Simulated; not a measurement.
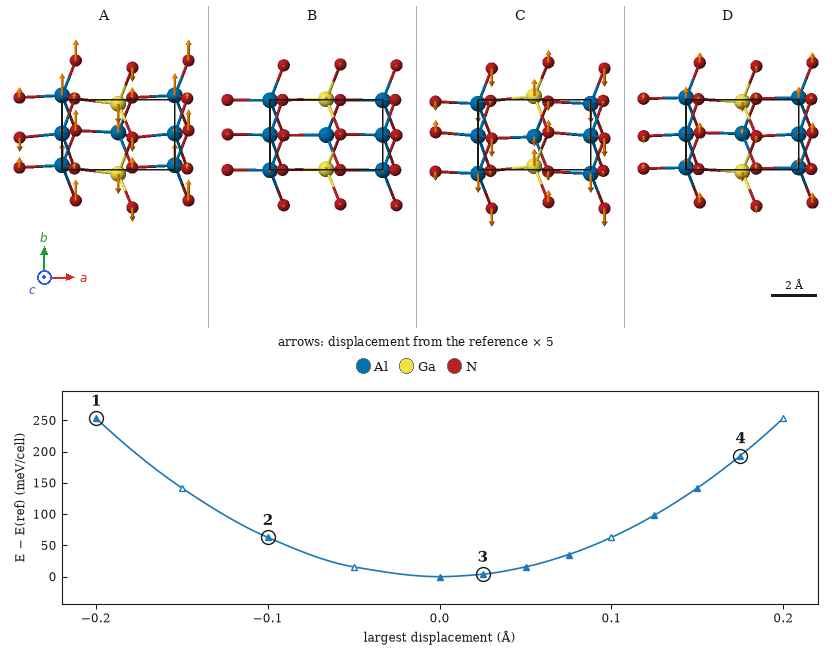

Energy scan for a crystal of Al3GaN4 (Pm), in which a normal mode at the zone centre is frozen in with the cell fixed, the amplitude being the largest displacement of an atom. The frames are shuffled; the numbered points of the plot belong to them. Hollow markers are points alike by symmetry, not computed again. The picture is a ball-and-stick view of the cell of the calculation, seen along the c axis. Orange arrows: displacements from the reference.

Theory: DFT PBEsol, scalar-relativistic, plane waves, PAW. Settings: plane-wave cutoff 420 eV; k-point mesh 6 × 8 × 4; occupations gaussian; smearing width 0.05 eV; no spin polarisation. Energies (free energies at the smearing named) are counted from the relaxed crystal.

Q: Which frame belongs to which numbered point?

A: Point 1 is frame A (the amplitude −0.20 Å, 253.5 meV/cell); 2 is frame D (the amplitude −0.10 Å, 62.9 meV/cell); 3 is frame B (the amplitude 0.025 Å, 3.9 meV/cell); 4 is frame C (the amplitude 0.175 Å, 193.6 meV/cell). The harmonic wavenumber of the mode is 171 cm⁻¹, a stable vibration. Of the computed points the lowest is at the amplitude 0.00 Å, 0.0 meV/cell. The well is symmetric. The distortion takes the space group from Pm to P1.

Wall times, where recorded: PBEsol single point (9 runs, 8 atoms), 3.2 to 4.5 s each; PBEsol phonon run, 86 s. They ran on 2 threads of AMD EPYC 9R45 (Zen 5). Launch command: `dft run input.yaml --threads 2 --pin off --max-ram 5120MiB --backend cpu --events-out ev --progress --plain --runs-dir out`. Each time covers all that its run computed. The hosts were shared, and the program was a development build.
